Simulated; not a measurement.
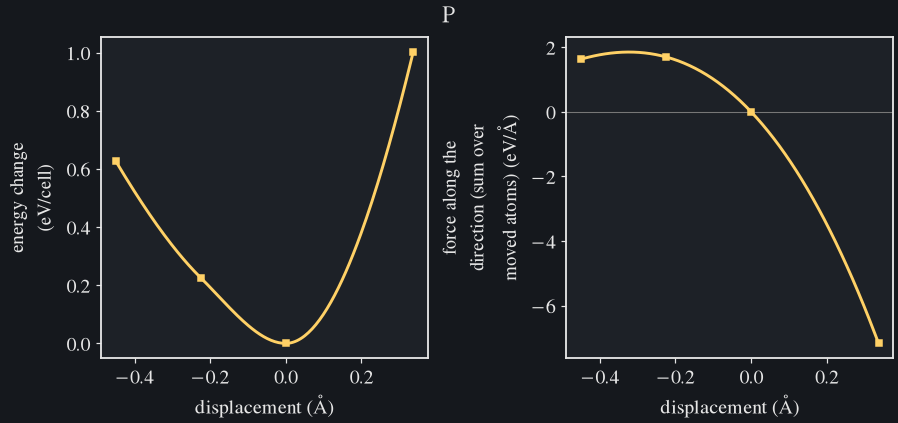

The figure shows the energy change and force along the direction (sum over moved atoms) against displacement for P, space group Cmce (No. 64).

Structure:
```yaml
crystal:
  lattice:
    - [1.66126, -5.09576, 0.00000]
    - [1.66126, 5.09576, 0.00000]
    - [0.00000, 0.00000, 4.16686]
  atoms:
    - { symbol: P, position: [0.10638, 0.89362, 0.92810] }
    - { symbol: P, position: [0.60638, 0.39362, 0.57190] }
    - { symbol: P, position: [0.89362, 0.10638, 0.07190] }
    - { symbol: P, position: [0.39362, 0.60638, 0.42810] }
```

How it was computed, with an electronic-structure code: one atom of a crystal moved along a line, all else fixed, by plane-wave density functional theory with PAW datasets, free energies less that of the undisturbed cell; scalar-relativistic. Level: PBE with D3(BJ), no spin polarisation.

wave cutoff 420 eV; k mesh 16×16×12; occupations Gaussian; smearing width 0.15 eV; k shift (0, 0, 0) (mesh steps); start relaxed; moved atom 1; direction (−0.7457, 0, −0.6663) (Cartesian unit vector).

### Is the given structure stable along this path?

Yes: the energy rises on both sides of the starting structure, which is therefore a minimum along this path.

### What does the force along the direction (sum over moved atoms) do across the range?

It goes from 1.63 eV/Å at displacement −0.4500 Å to −7.17 eV/Å at 0.3375 Å, not monotonically, with a high of 1.70 eV/Å at −0.2250 Å, and changes sign near 0.00 Å.

Cost: 4 of the runs behind this (PBE+D3(BJ) single point; inputs of 4 atoms) took 18 s to 1.7 min of wall time each, on one thread of Intel Xeon 6975P-C (Granite Rapids). Launch command: `dft run input.yaml --threads 1 --pin off --max-ram 2560MiB --backend cpu --events-out ev --progress --plain --runs-dir out`. The hosts were shared, and the program was a development build.
